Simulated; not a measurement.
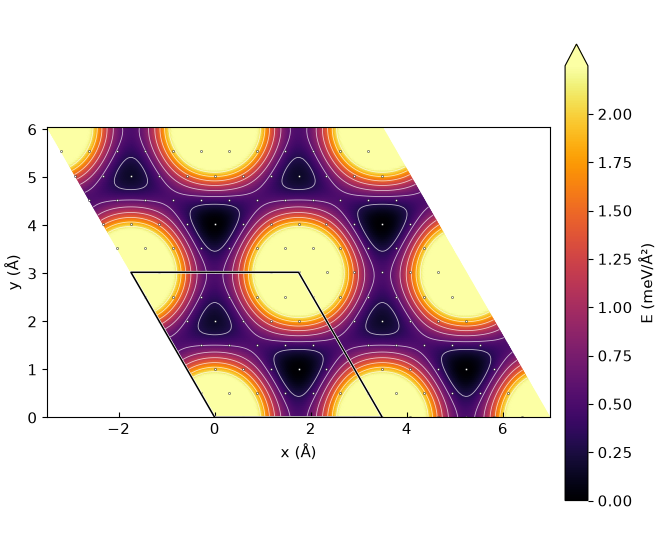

Energy landscape of a bilayer of two ZrBr sheets (8 atoms in the cell). The upper layer of a bilayer is slid over the lower one; relaxed at each slide: nothing; the origin of the map has Br5 above Br4; the distance between the facing planes is held at 3.48 Å. Places are given modulo a cell vector. The map is drawn in real space over the plane of the slide. The grid has 6 × 6 points; 10 points were computed and 26 follow by symmetry. Energies: meV/Å², counted from the lowest grid point. At a held distance the lowest stacking need not be the one that binds best once the distance relaxes. Level of theory: DFT PBE+D3(BJ), scalar-relativistic, plane waves, PAW. Settings: cutoff 420 eV, k-mesh 12×12×1, gaussian smearing 0.1 eV, no spin polarisation.

Drawn: a smooth colour map with a few white contour lines, dots at the grid points, the outline of one cell of the 2 × 2 shown, one colour for all values above the top of the scale. Between grid points the surface is interpolated. 

What does the map say about the system?

Answer. The lowest grid point is at (4/6, 2/6) of the cell vectors. There is a further well near (2/6, 4/6) of the cell vectors (0.17 meV/Å² above the lowest at that grid point). The highest grid point, (0/6, 0/6) of the cell vectors, lies 4.29 meV/Å² above the lowest. On the interpolated surface the easiest way out of the lowest well to the well at (2/6, 4/6) of the cell vectors passes a barrier of about 0.51 meV/Å². Facing atoms of the upper layer at the lowest point: Br above Zr of a deeper plane, the Zr behind them above Br; at the highest: Br above Br, the Zr behind them above Zr.

The input of one point:

```yaml
crystal:
  lattice:
    - [3.4903810428, 0.0, 0.0]
    - [-1.7451905214, 3.0227586519, 0.0]
    - [0.0, 0.0, 29.7569771297]
  atoms:
    - { symbol: Br, position: [0.0, 0.0, 0.1512250381] }
    - { symbol: Zr, position: [0.3333333333, 0.6666666667, 0.2149475782] }
    - { symbol: Zr, position: [0.6666666667, 0.3333333333, 0.2934538128] }
    - { symbol: Br, position: [0.0, 0.0, 0.3571763529] }
    - { symbol: Br, position: [0.6666666667, 0.3333333333, 0.4741237157] }
    - { symbol: Zr, position: [1.0, 1.0, 0.5378462558] }
    - { symbol: Zr, position: [1.3333333333, 0.6666666667, 0.6163524904] }
    - { symbol: Br, position: [0.6666666667, 0.3333333333, 0.6800750305] }
basis:
  ecutwfc: 420
kpoints:
  mp_grid: { grid: [12, 12, 1] }
hamiltonian:
  xc: pbe
  dispersion: d3bj
scf:
  occupations: { method: gaussian, width: 0.1 }
output:
  forces: true
  eigenvalues: true
efield:
  axis: 3
  dipole_correction: true
  ramp_width: 0.04
```

Each point was launched as `dft run input.yaml --threads 1 --pin off --max-ram 3072MiB --backend cpu --events-out ev --progress --plain --runs-dir out`. Time for the 10 points that were run: 5.3 min on 1 thread of Intel(R) Xeon(R) 6975P-C (Granite Rapids), on a shared host.
